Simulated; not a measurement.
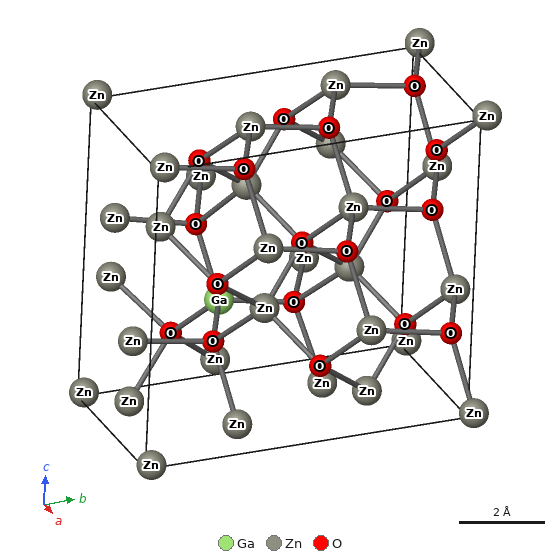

Ball-and-stick representation of a periodic structure, projected slightly off an axis. Thin lines show the supercell, with boundary atoms drawn in all their periodic places. The host is ZnO, in a cell of 36 sites, and the cell carries a charge of +1.

Q: Describe the defect.

A: Gallium on a zinc site (a substitutional impurity). It is bonded to four O in a tetrahedral arrangement at about 1.9 Å.

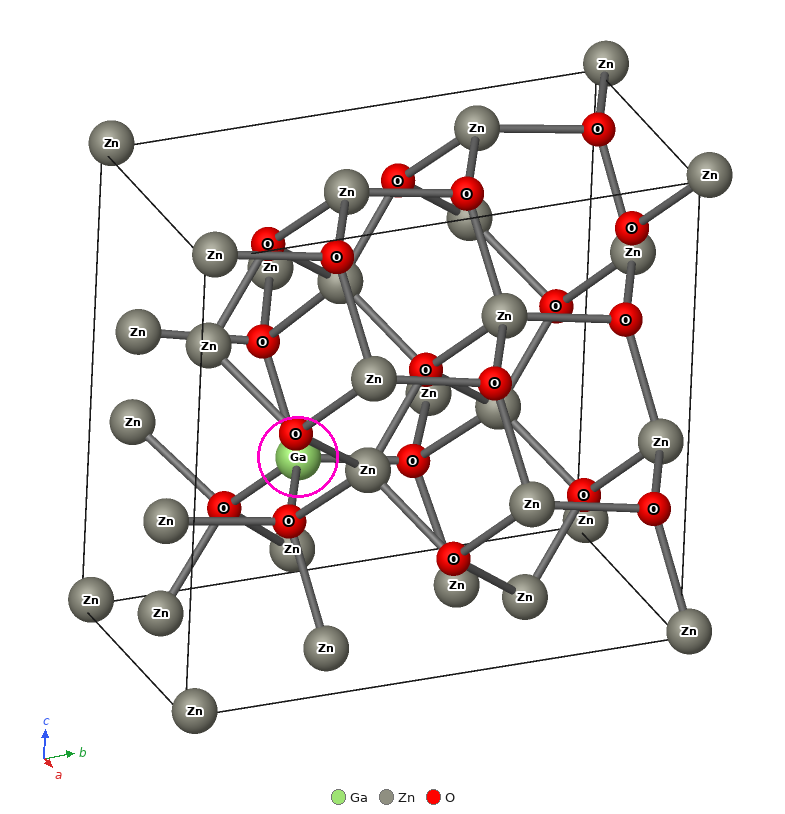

The same cell with a ring at the defect's site.

The atoms were relaxed in the host's cell with DFT PBE, scalar-relativistic, plane waves, PAW.

Timing: the PBE relaxation behind this (36 atoms in its input) needed 22 s on 8 threads of Arm Neoverse V1, with a peak memory of 1.3 GiB. The machine was shared, so the time is rough. The program was a development build.
